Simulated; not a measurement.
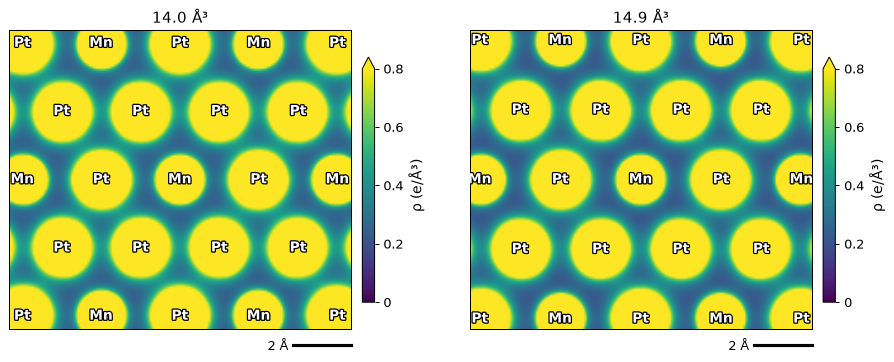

MnPt3. The valence electron density of cells scaled evenly to different volumes (given per atom above each panel), on the (111) plane of each (indices in the axes of the cell below), at one length scale and on one colour scale.

Spin-polarised.

Level of theory: DFT r2SCAN, scalar-relativistic, plane waves, PAW.

Core electrons are frozen (PAW), and the valence fields are smoothed inside the atomic spheres.

The largest cell:

```cif
data_structure
_symmetry_space_group_name_H-M 'P 1'
_symmetry_Int_Tables_number 1
_cell_length_a 3.9091
_cell_length_b 3.9091
_cell_length_c 3.9091
_cell_angle_alpha 90.000
_cell_angle_beta 90.000
_cell_angle_gamma 90.000
_cell_volume 59.74
loop_
_atom_site_label
_atom_site_type_symbol
_atom_site_fract_x
_atom_site_fract_y
_atom_site_fract_z
_atom_site_occupancy
Mn1 Mn 0.00000 0.00000 0.00000 1
Pt1 Pt 0.00000 0.50000 0.50000 1
Pt2 Pt 0.50000 0.00000 0.50000 1
Pt3 Pt 0.50000 0.50000 0.00000 1
```

| volume (Å³/atom) | Mn–Pt contact in the plane (Å) | ρ at its midpoint (e/Å³) | pressure (GPa) | largest moment (μB) | 
| --- | --- | --- | --- | --- |
| 14.04 | 2.708 | 0.330 | 16.5 | 3.94 | 
| 14.49 | 2.736 | ? | ? | ? | 
| 14.93 | 2.764 | 0.297 | 0.0 | 4.06 | 

Question: What values belong in the row with question marks?

Answer: Over the known rows ln ρ falls by 1.88 per Å of Mn–Pt distance (the line through the two), which gives 0.313 e/Å³ at 2.736 Å; the calculation gives 0.313 e/Å³. For the pressure, a straight line in volume between the neighbouring rows gives 8.2 GPa; the calculation gives 7.4, lower because pressure rises ever faster on compression. For the largest moment, a straight line in volume between the neighbouring rows gives 4.00 μB; the calculation gives 4.00.

Time and hardware: 3 timed runs behind this (inputs of 4 atoms) took 1.7 to 2.5 min of wall time each, on one thread of Intel Xeon Platinum 8259CL (Skylake/Cascade Lake). Launch command: `dft run input.yaml --threads 1 --pin off --max-ram 2560MiB --backend cpu --events-out ev --progress --plain --runs-dir out`. The hosts were shared with other jobs. The program was a development build.
